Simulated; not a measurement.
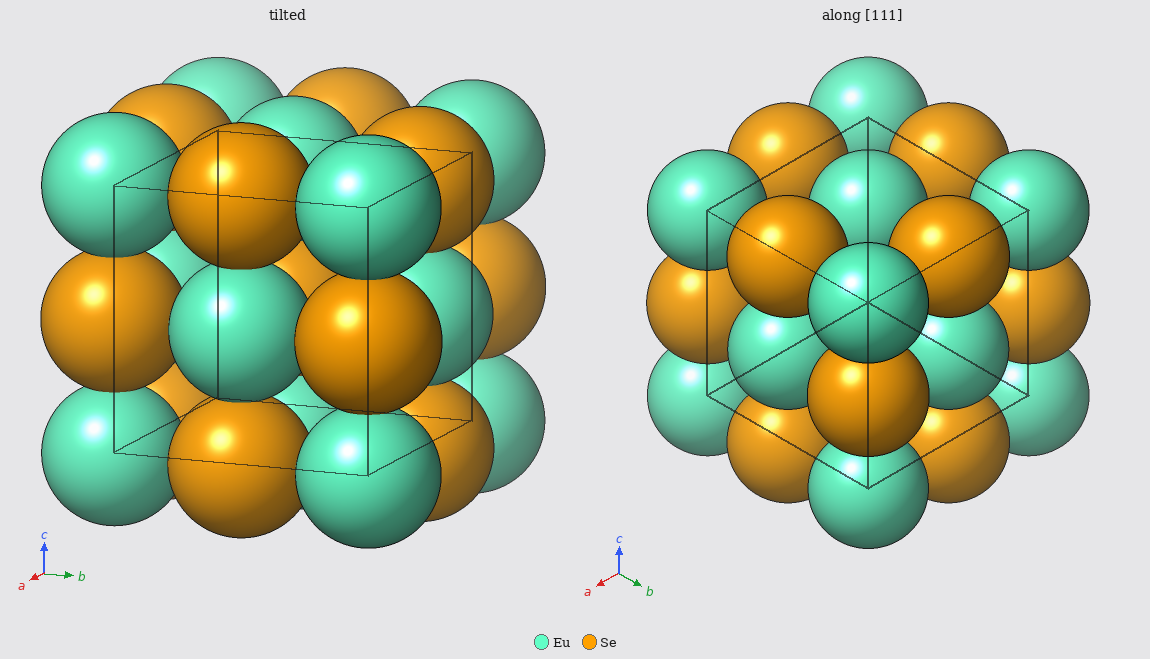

Crystal structure, space-filling style, seen slightly off an axis and along [111]. One conventional unit cell is outlined, and atoms on its boundary appear in each equivalent place. Cell: a = 6.095 Å, b = 6.095 Å, c = 6.095 Å, α = 90.00°, β = 90.00°, γ = 90.00°.

- Formula: EuSe.
- The symmetry is that of Fm-3m (No. 225), on a face-centred cubic lattice.
- The arrangement is known as rock salt (NaCl type).
- Atoms per cell: 8 (4 Eu, 4 Se).
- The coordination shell of Eu holds six Se in an octahedral arrangement at about 3.0 Å. Each Se atom is coordinated by six Eu in an octahedral arrangement at about 3.0 Å.

The initial geometry was a structure as deposited in the Crystallography Open Database. The cell was then strained or its atoms displaced on purpose. An electronic-structure calculation with the program was run on it.

Time and hardware: the run behind this (2 atoms in its input) took 88 s of wall time on one thread of Arm Neoverse V1. The host was shared with other jobs. The program was a development build.
